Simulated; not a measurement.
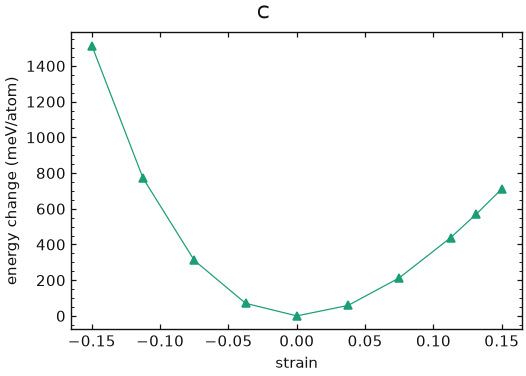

The plot gives the computed energy change against strain for C, space group P6_3/mmc (No. 194).

Starting cell:
```
CELL_PARAMETERS angstrom
2.51156 0.00000 0.00000
-1.25578 2.17508 0.00000
0.00000 0.00000 4.18036
ATOMIC_POSITIONS crystal
C 0.33333 0.66667 0.06273
C 0.66667 0.33333 0.56273
C 0.33333 0.66667 0.43727
C 0.66667 0.33333 0.93727
```

How it was computed, with an electronic-structure code: homogeneous strain of a crystal along one Voigt pattern with engineering shear, fractional coordinates fixed, by plane-wave density functional theory with PAW datasets, free energies less that of the undisturbed cell, pressure positive in compression; scalar-relativistic. Level: PBE, no spin polarisation.

```tsv
setting	value
wave cutoff	420 eV
k mesh	12×12×6
occupations	Gaussian
smearing width	0.05 eV
k shift	(0, 0, 0) (mesh steps)
start	relaxed
strain pattern	(1, 1, 0, 0, 0, 0) (xx yy zz yz xz xy with engineering shear)
```

From this curve and the settings, what does the calculation give for the tensile stress summed over the strain pattern, pressure and gap on the k mesh at the same points?

The tensile stress summed over the strain pattern rises from −800 GPa at strain −0.1500 to 190 GPa at 0.1500, and changes sign near 0.000. The pressure falls from 276 GPa at strain −0.1500 to −63 GPa at 0.1500, and changes sign near 0.000. The gap on the k mesh stays open and runs from 0.201 eV at strain −0.1500 to 1.906 eV at 0.1500, with its largest value, 3.585 eV, at 0.0375.

| strain | tensile stress summed over the strain pattern (GPa) | pressure (GPa) | gap on the k mesh (eV) |
| --- | --- | --- | --- |
| −0.1500 | −800 | 276 | 0.201 |
| −0.1125 | −498 | 171 | 1.875 |
| −0.0750 | −276 | 94 | 2.590 |
| −0.0375 | −115 | 39 | 3.031 |
| 0.0000 | 0 | 0 | 3.354 |
| 0.0375 | 80 | −27 | 3.585 |
| 0.0750 | 135 | −45 | 3.118 |
| 0.1125 | 170 | −56 | 2.494 |
| 0.1312 | 181 | −60 | 2.196 |
| 0.1500 | 190 | −63 | 1.906 |

Timing: 10 of the runs behind this (PBE single point; inputs of 4 atoms) took 0.58 to 0.93 s of wall time each (median 0.68 s), on 1 to 2 threads of Intel Xeon 6975P-C (Granite Rapids) or Intel Xeon Platinum 8259CL (Skylake/Cascade Lake). Launch command of the longest: `dft run input.yaml --threads 2 --pin off --max-ram 5120MiB --backend cpu --events-out ev --progress --plain --runs-dir out`. The hosts were shared, so the times are rough. The program was a development build.
